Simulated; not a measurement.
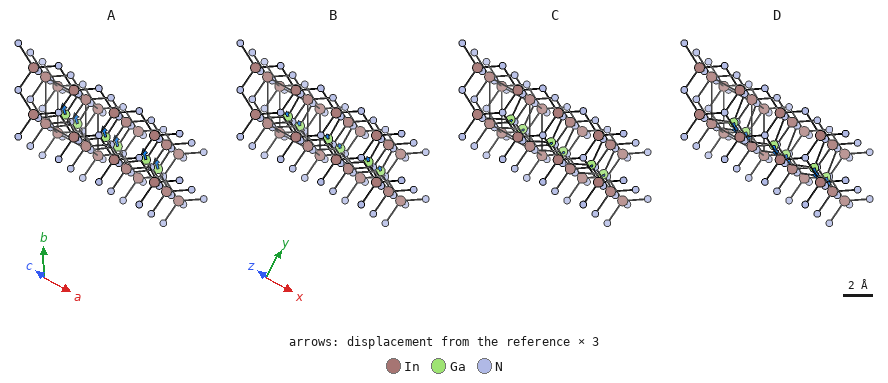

A scan of solid InGaN₂ (P3m1) along one coordinate. A ball-and-stick model of the cell of the calculation, repeated 3 × 1 × 2 with one cell outlined, seen along the c axis, with a slight tilt. Blue arrows: displacements from the reference.

The calculation used DFT PBEsol, scalar-relativistic, plane waves, PAW. (plane-wave cutoff 420 eV; k-point mesh 12 × 12 × 6; occupations gaussian; smearing width 0.03 eV; no spin polarisation). Energies (free energies at the smearing named) are counted from the relaxed crystal.

Question: Which coordinate changes from frame to frame?

Answer: The whole Ga sublattice is shifted rigidly, along Cartesian [1 -1 0], all else fixed. In the frames the displacement is −0.30 Å (A), −0.15 Å (B), 0.075 Å (C), 0.30 Å (D). Their energies are 333 meV/cell, 90 meV/cell, 27 meV/cell, 537 meV/cell.

Cost: 6 of the runs behind this (PBEsol single point; inputs of 4 atoms) needed 9.1 to 34 s of wall time each (median 30 s), on one thread of Intel Xeon 6975P-C (Granite Rapids). The hosts were shared, so the times are rough. The program was a development build.
